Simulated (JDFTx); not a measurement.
**Electronic-structure run, with input and output: SiC**

- system: SiC (P6₃mc, 4 atoms in the cell)
- method: Kohn-Sham DFT of a periodic cell, LDA, SG15-PBE-1.2, no spin polarisation (JDFTx 1.7.0 (patched build))

The structure derives from an entry of the Crystallography Open Database.

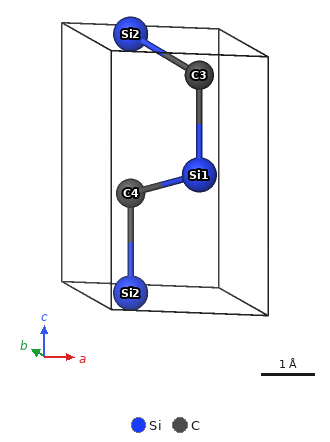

Fig. 1: The structure (ball-and-stick view of the cell of the calculation, seen slightly off an axis; atoms are numbered from 1 in the order of the input). An atom can appear more than once, as a periodic image. Near neighbours in the periodic cell (some may lie outside the picture): Si has 4 C at 1.87 to 1.94 Å; C has 4 Si at 1.87 to 1.94 Å.

### Results in brief

| quantity | value |
| --- | --- |
| outcome | converged |
| space group (tolerance 0.01 Å) | P6₃mc (186) |
| electrons treated | 16 |
| gap on the band path | 2.13 eV |
| hardware | 1 thread of AMD EPYC 7571, 128 GiB of memory available, shared host |
| wall time | 84 s |
| peak memory | 0.11 GiB |

### Notes

Notes on the run: WARNING: this pseudopotential is for another kind of functional than that of the calculation, 'lda-PW'. Points of doubt noted for this run: coarse mesh. The k-point mesh may be coarse for a cell of this size, so the results may not be converged.

### Input file
```
lattice \
    5.8127975593    -2.9063987797     0.0000000000 \
    0.0000000000     5.0340303534     0.0000000000 \
    0.0000000000     0.0000000000     9.5393374771
coords-type Lattice
ion Si     0.6666666667     0.3333333333     0.5000000000 1
ion Si     0.3333333333     0.6666666667     0.0000000000 1
ion C      0.6666666667     0.3333333333     0.8850000000 1
ion C      0.3333333333     0.6666666667     0.3850000000 1

ion-species pseudo/Si.upf
ion-species pseudo/C.upf
elec-cutoff 50 400
elec-ex-corr lda-PW
elec-smearing Fermi 0.0018374661
elec-n-bands 14
electronic-minimize nIterations 30 energyDiffThreshold 1e-06
davidson-band-ratio 1.3
forces-output-coords Cartesian
include path.kpoints
symmetries none
fix-electron-density run.$VAR

dump-name bands.$VAR
dump End Ecomponents EigStats BandEigs Kpoints Forces
```

### File path.kpoints
```
kpoint +0.0000000000 +0.0000000000 +0.0000000000 0.020000000000
kpoint +0.0833333333 +0.0000000000 +0.0000000000 0.020000000000
kpoint +0.1666666667 +0.0000000000 +0.0000000000 0.020000000000
kpoint +0.2500000000 +0.0000000000 +0.0000000000 0.020000000000
kpoint +0.3333333333 +0.0000000000 +0.0000000000 0.020000000000
kpoint +0.4166666667 +0.0000000000 +0.0000000000 0.020000000000
kpoint +0.5000000000 +0.0000000000 +0.0000000000 0.020000000000
kpoint +0.4444444444 +0.1111111111 +0.0000000000 0.020000000000
kpoint +0.3888888889 +0.2222222222 +0.0000000000 0.020000000000
kpoint +0.3333333333 +0.3333333333 +0.0000000000 0.020000000000
kpoint +0.2916666667 +0.2916666667 +0.0000000000 0.020000000000
kpoint +0.2500000000 +0.2500000000 +0.0000000000 0.020000000000
kpoint +0.2083333333 +0.2083333333 +0.0000000000 0.020000000000
kpoint +0.1666666667 +0.1666666667 +0.0000000000 0.020000000000
kpoint +0.1250000000 +0.1250000000 +0.0000000000 0.020000000000
kpoint +0.0833333333 +0.0833333333 +0.0000000000 0.020000000000
kpoint +0.0416666667 +0.0416666667 +0.0000000000 0.020000000000
kpoint +0.0000000000 +0.0000000000 +0.0000000000 0.020000000000
kpoint +0.0000000000 +0.0000000000 +0.1666666667 0.020000000000
kpoint +0.0000000000 +0.0000000000 +0.3333333333 0.020000000000
kpoint +0.0000000000 +0.0000000000 +0.5000000000 0.020000000000
kpoint +0.0714285714 +0.0000000000 +0.5000000000 0.020000000000
kpoint +0.1428571429 +0.0000000000 +0.5000000000 0.020000000000
kpoint +0.2142857143 +0.0000000000 +0.5000000000 0.020000000000
kpoint +0.2857142857 +0.0000000000 +0.5000000000 0.020000000000
kpoint +0.3571428571 +0.0000000000 +0.5000000000 0.020000000000
kpoint +0.4285714286 +0.0000000000 +0.5000000000 0.020000000000
kpoint +0.5000000000 +0.0000000000 +0.5000000000 0.020000000000
kpoint +0.4583333333 +0.0833333333 +0.5000000000 0.020000000000
kpoint +0.4166666667 +0.1666666667 +0.5000000000 0.020000000000
kpoint +0.3750000000 +0.2500000000 +0.5000000000 0.020000000000
kpoint +0.3333333333 +0.3333333333 +0.5000000000 0.020000000000
kpoint +0.2962962963 +0.2962962963 +0.5000000000 0.020000000000
kpoint +0.2592592593 +0.2592592593 +0.5000000000 0.020000000000
kpoint +0.2222222222 +0.2222222222 +0.5000000000 0.020000000000
kpoint +0.1851851852 +0.1851851852 +0.5000000000 0.020000000000
kpoint +0.1481481481 +0.1481481481 +0.5000000000 0.020000000000
kpoint +0.1111111111 +0.1111111111 +0.5000000000 0.020000000000
kpoint +0.0740740741 +0.0740740741 +0.5000000000 0.020000000000
kpoint +0.0370370370 +0.0370370370 +0.5000000000 0.020000000000
kpoint +0.0000000000 +0.0000000000 +0.5000000000 0.020000000000
kpoint +0.5000000000 +0.0000000000 +0.5000000000 0.020000000000
kpoint +0.5000000000 +0.0000000000 +0.3750000000 0.020000000000
kpoint +0.5000000000 +0.0000000000 +0.2500000000 0.020000000000
kpoint +0.5000000000 +0.0000000000 +0.1250000000 0.020000000000
kpoint +0.5000000000 +0.0000000000 +0.0000000000 0.020000000000
kpoint +0.3333333333 +0.3333333333 +0.0000000000 0.020000000000
kpoint +0.3333333333 +0.3333333333 +0.1666666667 0.020000000000
kpoint +0.3333333333 +0.3333333333 +0.3333333333 0.020000000000
kpoint +0.3333333333 +0.3333333333 +0.5000000000 0.020000000000
```

Run as:
```bash
jdftx -c 1 -i bands.in -o bands.out
```

### What the program printed
```
*************** JDFTx 1.7.0 (patched build) ***************

Input parsed successfully to the following command list (including defaults):
[... the input with its defaults ...]

---------- Initializing the Grid ----------
R =
[       5.8128      -2.9064            0  ]
[            0      5.03403            0  ]
[            0            0      9.53934  ]
unit cell volume = 279.138
G =
[    1.08092   0.624071         -0  ]
[          0    1.24814          0  ]
[          0         -0   0.658661  ]
Minimum fftbox size, Smin = [  56  56  88  ]
Chosen fftbox size, S = [  56  56  90  ]

---------- Initializing tighter grid for wavefunction operations ----------
R =
[       5.8128      -2.9064            0  ]
[            0      5.03403            0  ]
[            0            0      9.53934  ]
unit cell volume = 279.138
G =
[    1.08092   0.624071         -0  ]
[          0    1.24814          0  ]
[          0         -0   0.658661  ]
Minimum fftbox size, Smin = [  40  40  64  ]
Chosen fftbox size, S = [  40  40  64  ]

---------- Exchange Correlation functional ----------
Initalized Slater LDA exchange.
Initalized Perdew-Wang LDA correlation.

---------- Setting up pseudopotentials ----------
Width of ionic core gaussian charges (only for fluid interactions / plotting) set to 0

Reading pseudopotential file 'pseudo/Si.upf':
  'Si' pseudopotential, 'PBE' functional
  WARNING: this pseudopotential is for another kind of functional than that of the calculation, 'lda-PW'.
  Generated using ONCVPSP code by D. R. Hamann
  4 valence electrons, 0 orbitals, 4 projectors, 602 radial grid points, with lMax = 1
  Core radius for overlap checks: 2.98 bohrs.

Reading pseudopotential file 'pseudo/C.upf':
  'C' pseudopotential, 'PBE' functional
  WARNING: this pseudopotential is for another kind of functional than that of the calculation, 'lda-PW'.
  Generated using ONCVPSP code by D. R. Hamann
  4 valence electrons, 0 orbitals, 4 projectors, 602 radial grid points, with lMax = 1
  Core radius for overlap checks: 1.23 bohrs.

Initialized 2 species with 4 total atoms.

Folded 50 k-points by 1x1x1 to 50 k-points.

---------- Setting up k-points, bands, fillings ----------
No reducable k-points.
Computing the number of bands and number of electrons
Calculating initial fillings.
nElectrons:  16.000000   nBands: 14   nStates: 50

----- Setting up reduced wavefunction bases (one per k-point) -----
average nbasis = 4713.640 , ideal nbasis = 4713.768

---------- Setting up ewald sum ----------
Optimum gaussian width for ewald sums = 2.069378 bohr.
Real space sum over 1089 unit cells with max indices [  5  5  4  ]
Reciprocal space sum over 2873 terms with max indices [  6  6  8  ]

---------- Allocating electronic variables ----------
Reading n from file 'run.n' ... done
Initializing wave functions:  (No orbitals for LCAO)  bandwidth-limited random numbers

----------- Band structure minimization -------------
Minimization will be done independently for each quantum number.

---- Minimization of quantum number:     0  [ +0.0000000 +0.0000000 +0.0000000 ]  0.040000000 ----
BandDavidson: Iter:   0  Eband: +0.328025718375594
BandDavidson: Iter:   1  Eband: +0.246055693290097  dEband: -8.197003e-02
BandDavidson: Iter:   2  Eband: +0.212743263238393  dEband: -3.331243e-02
BandDavidson: Iter:   3  Eband: +0.203156816998736  dEband: -9.586446e-03
[... 807 lines of inner loops ...]
BandDavidson: Iter:  13  Eband: +0.183858792935062  dEband: -1.403388e-06
BandDavidson: Iter:  14  Eband: +0.183858125552002  dEband: -6.673831e-07
BandDavidson: Converged (dEband<1.000000e-06)
	FillingsUpdate:  mu: +0.397679502  nElectrons: 16.000000

Dumping 'bands.eigStats' ...
	eMin: -0.220147 at state 17 ( [ +0.000000 +0.000000 +0.000000 ] spin 0 )
	HOMO: +0.358423 at state 0 ( [ +0.000000 +0.000000 +0.000000 ] spin 0 )
	mu  : +0.397680
	LUMO: +0.436523 at state 46 ( [ +0.333333 +0.333333 +0.000000 ] spin 0 )
	eMax: +0.746114 at state 42 ( [ +0.500000 +0.000000 +0.375000 ] spin 0 )
	HOMO-LUMO gap: +0.078099
	Optical gap  : +0.143743 at state 45 ( [ +0.500000 +0.000000 +0.000000 ] spin 0 )
Done!
```
